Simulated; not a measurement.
Geometry relaxation, with input and output: Si$_{16}$O (charge +1) (part 3 of 3)

The same run, continued: Si$_{16}$O (defect cell, 17 atoms in the cell, total charge +1); DFT PBE, scalar-relativistic, plane waves, PAW, spin-polarised; cutoff 420 eV, 5×4×4 k-mesh, Gaussian smearing of 0.02 eV, collinear spins. The structure derives from a Materials Project entry. It belongs to a series of runs on one base structure; here: O interstitial, charge +1, atoms relaxed at the host's cell.

Geometry of the input (Å; fractional positions):
```
0.0000  0.0000  6.3650
7.7026  0.0000  0.0000
-3.8513  6.6706  0.0000
Si 0.0672  0.1602  0.3203
Si 0.0672  0.1602  0.8398
Si 0.0655  0.6667  0.3333
Si 0.0672  0.6797  0.8398
Si 0.5665  0.3390  0.1695
Si 0.5674  0.3333  0.6667
Si 0.5665  0.8305  0.1695
Si 0.5665  0.8305  0.6610
Si 0.4328  0.1602  0.3203
Si 0.4328  0.1602  0.8398
Si 0.4345  0.6667  0.3333
Si 0.4328  0.6797  0.8398
Si 0.9335  0.3390  0.1695
Si 0.9326  0.3333  0.6667
Si 0.9335  0.8305  0.1695
Si 0.9335  0.8305  0.6610
O  0.2500  0.0000  0.0000
```

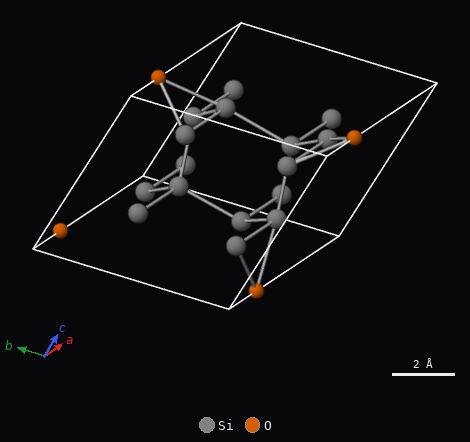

Fig. 1: The geometry at step 2 of the log (ball-and-stick view of the cell of the calculation, seen at an oblique angle).

Output, continued
```
  k-point 2 ↑: bands = ["-11.4974", "-4.9842", "-4.6140", "-3.8382", "-3.4887", "-2.8585", "-2.5764", "-1.7151", "-1.6060", "-1.3230", "-1.2430", "-0.7612", "-0.4271", "1.2011", "1.2221", "1.2370", "1.5830", "1.9754", "2.0188", "2.3386", "2.3827", "2.7667", "2.9622", "3.3053", "3.3730", "3.5057", "3.7576", "3.8191", "4.0812", "4.5698", "4.9964", "5.3185", "5.3605", "5.4794", "5.6490", "5.8782", "7.5923", "7.9086", "8.0650", "8.5384", "9.4321", "9.4962", "9.5428", "9.5757", "10.0253", "10.1574", "10.2770", "10.3824", "10.4532", "10.6048", "10.7085", "10.7363", "10.9629"]
  k-point 11 ↓: bands = ["-11.4950", "-4.5564", "-4.0817", "-3.9237", "-3.7674", "-3.3311", "-3.2339", "-2.7035", "-2.3310", "-0.9276", "-0.6172", "0.1576", "0.3057", "0.9128", "0.9738", "1.1848", "1.8393", "1.9779", "2.4251", "2.5240", "2.8816", "3.1018", "3.3691", "3.4853", "3.6687", "3.7249", "3.9825", "4.0207", "4.1920", "4.2907", "4.3931", "4.6376", "4.6857", "5.0851", "5.4679", "5.8843", "8.1054", "8.1869", "8.2495", "8.6970", "8.8309", "9.0530", "9.1875", "9.2774", "9.4161", "9.6240", "9.7330", "9.8200", "9.9957", "10.2849", "10.4004", "10.6428", "10.7651"]
--- Relaxed structure (3 steps of the walk, 3 accepted, 0 SCFs on fresh bases) ---
  F+E_penalty+E_count = -10742.39755468 eV   max|allowed force component| = 4.548e-3 eV/Å
  atoms:
    - { symbol: Si, position: [0.06574348812203053, 0.15936058462963293, 0.3187211692592658] }
    - { symbol: Si, position: [0.06574348812203053, 0.15936058462963282, 0.840639415370367] }
    - { symbol: Si, position: [0.06547936667841128, 0.6666666666666669, 0.3333333333333334] }
    - { symbol: Si, position: [0.06574348812203053, 0.6812788307407343, 0.8406394153703671] }
    - { symbol: Si, position: [0.5663484691033704, 0.3402325911272849, 0.17011629556364247] }
    - { symbol: Si, position: [0.5659112991510187, 0.3333333333333334, 0.6666666666666667] }
    - { symbol: Si, position: [0.5663484691033704, 0.8298837044363575, 0.1701162955636424] }
    - { symbol: Si, position: [0.5663484691033704, 0.8298837044363576, 0.6597674088727151] }
    - { symbol: Si, position: [0.4342565118779695, 0.15936058462963293, 0.3187211692592658] }
    - { symbol: Si, position: [0.4342565118779695, 0.15936058462963282, 0.840639415370367] }
    - { symbol: Si, position: [0.4345206333215889, 0.6666666666666669, 0.3333333333333334] }
    - { symbol: Si, position: [0.4342565118779695, 0.6812788307407343, 0.8406394153703671] }
    - { symbol: Si, position: [0.9336515308966299, 0.3402325911272849, 0.17011629556364247] }
    - { symbol: Si, position: [0.9340887008489815, 0.3333333333333334, 0.6666666666666667] }
    - { symbol: Si, position: [0.9336515308966299, 0.8298837044363575, 0.1701162955636424] }
    - { symbol: Si, position: [0.9336515308966299, 0.8298837044363576, 0.6597674088727151] }
    - { symbol: O, position: [0.25000000000000006, 1.452586401836308e-17, -4.355727948633823e-17] }
--- Löwdin populations: 17 sites ---
  site symbol       q [e]    m [muB]
     0     Si      3.7764    -0.0000
     1     Si      3.7764    -0.0000
     2     Si      3.9010    -0.0000
     3     Si      3.7764    -0.0000
     4     Si      3.8763    -0.0000
     5     Si      3.9573    -0.0000
     6     Si      3.8763    -0.0000
     7     Si      3.8763    -0.0000
     8     Si      3.7764    -0.0000
     9     Si      3.7764    -0.0000
    10     Si      3.9010    -0.0000
    11     Si      3.7764    -0.0000
    12     Si      3.8763    -0.0000
    13     Si      3.9573    -0.0000
    14     Si      3.8763    -0.0000
    15     Si      3.8763    -0.0000
    16      O      6.6345    -0.0000
  spilling = 0.010618 (of n_electrons = 69.000000)
```

File populations.tsv
```
# site	symbol	l	j	q_up	q_dn
# orbitals = lowdin
# n_electrons = 69.000000
# spilling = 0.010618
0	Si	0_3S	-	0.604882	0.604882
0	Si	1_3P	-	1.283294	1.283296
1	Si	0_3S	-	0.604882	0.604882
1	Si	1_3P	-	1.283294	1.283296
2	Si	0_3S	-	0.588436	0.588436
2	Si	1_3P	-	1.362086	1.362087
3	Si	0_3S	-	0.604882	0.604882
3	Si	1_3P	-	1.283294	1.283296
4	Si	0_3S	-	0.595067	0.595067
4	Si	1_3P	-	1.343103	1.343104
5	Si	0_3S	-	0.649865	0.649865
5	Si	1_3P	-	1.328780	1.328787
6	Si	0_3S	-	0.595067	0.595067
6	Si	1_3P	-	1.343103	1.343104
7	Si	0_3S	-	0.595067	0.595067
7	Si	1_3P	-	1.343103	1.343104
8	Si	0_3S	-	0.604882	0.604882
8	Si	1_3P	-	1.283294	1.283296
9	Si	0_3S	-	0.604882	0.604882
9	Si	1_3P	-	1.283294	1.283296
10	Si	0_3S	-	0.588436	0.588436
10	Si	1_3P	-	1.362086	1.362087
11	Si	0_3S	-	0.604882	0.604882
11	Si	1_3P	-	1.283294	1.283296
12	Si	0_3S	-	0.595067	0.595067
12	Si	1_3P	-	1.343103	1.343104
13	Si	0_3S	-	0.649865	0.649865
13	Si	1_3P	-	1.328780	1.328787
14	Si	0_3S	-	0.595067	0.595067
14	Si	1_3P	-	1.343103	1.343104
15	Si	0_3S	-	0.595067	0.595067
15	Si	1_3P	-	1.343103	1.343104
16	O	0_2S	-	0.953722	0.953722
16	O	1_2P	-	2.363519	2.363538
```

Trajectory as extended XYZ (Å, eV, eV/Å), 3 frames, from step=1 to step=3
```
17
Lattice="0.0000 0.0000 6.3650 7.7026 0.0000 0.0000 -3.8513 6.6706 0.0000" Properties=species:S:1:pos:R:3:forces:R:3 step=1 energy=-10742.38695
Si    0.0000    2.1368    0.4279    0.0000  -0.0654  -0.1908
Si   -2.0008    5.6022    0.4279   -0.0567   0.0327  -0.1908
Si    3.8513    2.2235    0.4167    0.0000   0.0000  -0.0812
Si    2.0008    5.6022    0.4279    0.0567   0.0327  -0.1908
Si    1.9586    1.1308    3.6060    0.0496   0.0286  -0.0735
Si    0.0000    4.4471    3.6117    0.0000   0.0000  -0.1558
Si    5.7440    1.1308    3.6060   -0.0496   0.0286  -0.0735
Si    3.8513    4.4090    3.6060    0.0000  -0.0573  -0.0735
Si    0.0000    2.1368    2.7547    0.0000  -0.0654   0.1908
Si   -2.0008    5.6022    2.7547   -0.0567   0.0327   0.1908
Si    3.8513    2.2235    2.7658    0.0000   0.0000   0.0812
Si    2.0008    5.6022    2.7547    0.0567   0.0327   0.1908
Si    1.9586    1.1308    5.9415    0.0496   0.0286   0.0735
Si    0.0000    4.4471    5.9358    0.0000   0.0000   0.1558
Si    5.7440    1.1308    5.9415   -0.0496   0.0286   0.0735
Si    3.8513    4.4090    5.9415    0.0000  -0.0573   0.0735
O     0.0000    0.0000    1.5913    0.0000   0.0000   0.0000
17
Lattice="0.0000 0.0000 6.3650 7.7026 0.0000 0.0000 -3.8513 6.6706 0.0000" Properties=species:S:1:pos:R:3:forces:R:3 step=2 energy=-10742.39646
Si    0.0000    2.1301    0.4214    0.0000  -0.0264  -0.0591
Si   -2.0066    5.6056    0.4214   -0.0229   0.0132  -0.0591
Si    3.8513    2.2235    0.4162    0.0000   0.0000  -0.0127
Si    2.0066    5.6056    0.4214    0.0229   0.0132  -0.0591
Si    1.9636    1.1337    3.6052    0.0100   0.0058  -0.0236
Si    0.0000    4.4471    3.6058    0.0000   0.0000  -0.0582
Si    5.7389    1.1337    3.6052   -0.0100   0.0058  -0.0236
Si    3.8513    4.4032    3.6052    0.0000  -0.0115  -0.0236
Si    0.0000    2.1301    2.7611    0.0000  -0.0264   0.0591
Si   -2.0066    5.6056    2.7611   -0.0229   0.0132   0.0591
Si    3.8513    2.2235    2.7663    0.0000   0.0000   0.0127
Si    2.0066    5.6056    2.7611    0.0229   0.0132   0.0591
Si    1.9636    1.1337    5.9423    0.0100   0.0058   0.0236
Si    0.0000    4.4471    5.9417    0.0000   0.0000   0.0582
Si    5.7389    1.1337    5.9423   -0.0100   0.0058   0.0236
Si    3.8513    4.4032    5.9423    0.0000  -0.0115   0.0236
O     0.0000    0.0000    1.5913    0.0000   0.0000   0.0000
17
Lattice="0.0000 0.0000 6.3650 7.7026 0.0000 0.0000 -3.8513 6.6706 0.0000" Properties=species:S:1:pos:R:3:forces:R:3 step=3 energy=-10742.39755
Si    0.0000    2.1261    0.4185    0.0000   0.0008   0.0042
Si   -2.0101    5.6076    0.4185    0.0007  -0.0004   0.0042
Si    3.8513    2.2235    0.4168    0.0000   0.0000   0.0024
Si    2.0101    5.6076    0.4185   -0.0007  -0.0004   0.0042
Si    1.9655    1.1348    3.6048    0.0005   0.0003   0.0045
Si    0.0000    4.4471    3.6020    0.0000   0.0000   0.0006
Si    5.7371    1.1348    3.6048   -0.0005   0.0003   0.0045
Si    3.8513    4.4011    3.6048    0.0000  -0.0006   0.0045
Si    0.0000    2.1261    2.7641    0.0000   0.0008  -0.0042
Si   -2.0101    5.6076    2.7641    0.0007  -0.0004  -0.0042
Si    3.8513    2.2235    2.7657    0.0000   0.0000  -0.0024
Si    2.0101    5.6076    2.7641   -0.0007  -0.0004  -0.0042
Si    1.9655    1.1348    5.9427    0.0005   0.0003  -0.0045
Si    0.0000    4.4471    5.9455    0.0000   0.0000  -0.0006
Si    5.7371    1.1348    5.9427   -0.0005   0.0003  -0.0045
Si    3.8513    4.4011    5.9427    0.0000  -0.0006  -0.0045
O     0.0000    0.0000    1.5913    0.0000   0.0000   0.0000
```

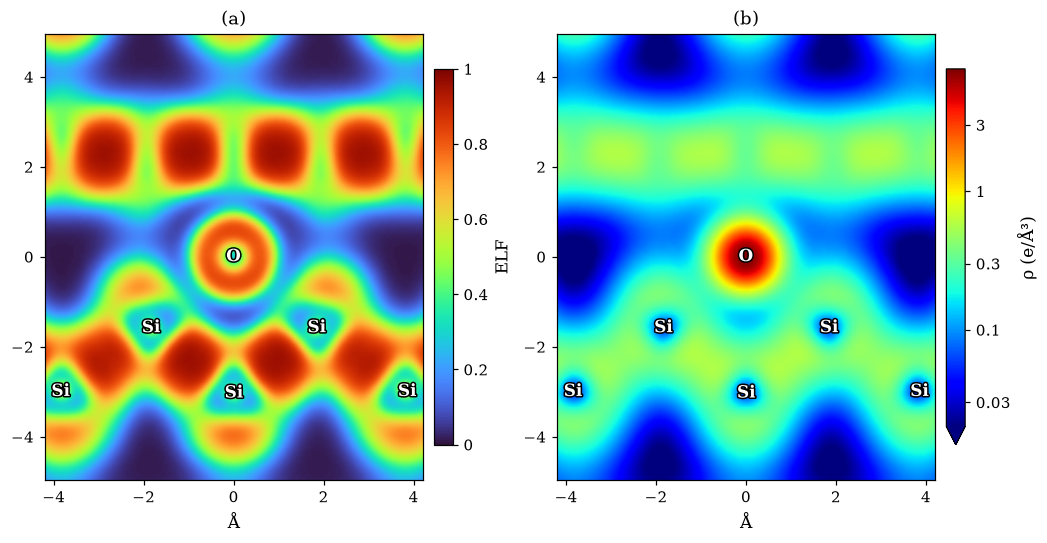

Fig. 2: (a) electron localisation function; (b) valence electron density on the (101̄) plane of the calculation cell. The plane passes through Si and O nuclei. Si–Si (2.47 Å): ρ at the midpoint is about 0.46 e/Å³, a local maximum along the line; the ELF peaks at about 0.90 between the atoms (a covalent bond). Away from the nuclei the density in this plane falls to 0.01 e/Å³ at its lowest. In a PAW calculation such maps are meaningful between the atoms, not at the nuclei.

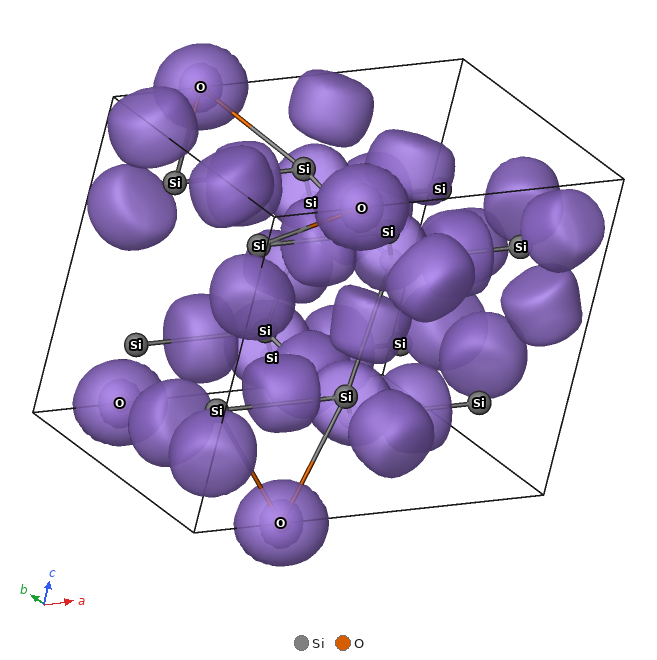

Fig. 3: Isosurface of the ELF at 0.75 (purple), seen slightly off an axis. Only the valence region is drawn (cores and ρ < 0.01 e/Å³ removed). Sticks mark near contacts. The outline is the calculation cell. Values along some short contacts: Si–Si (2.33 Å): the ELF peaks at about 0.95 between the atoms (a shared electron pair).

Results in brief

```json
{"quantity": "outcome", "value": "converged"}
{"quantity": "electrons treated", "value": "69"}
{"quantity": "free energy", "value": "−10742.3976 eV"}
{"quantity": "Fermi energy", "value": "5.579 eV"}
{"quantity": "gap on the k-point mesh", "value": "none (metallic)"}
{"quantity": "net moment of the cell", "value": "0.00 μB"}
{"quantity": "integrated absolute moment", "value": "0.00 μB"}
{"quantity": "final volume", "value": "327.04 Å³"}
{"quantity": "largest force (length of the vector) at the end", "value": "0.005 eV/Å"}
{"quantity": "wall time", "value": "83 s (CPU time 5.4 min)"}
{"quantity": "peak memory", "value": "0.9 GiB"}
```

Remarks

The program warns: starting moments were lost or changed.

Hardware used: 4 threads of Arm Neoverse V1. The machine was shared with other jobs. The program was a development build.
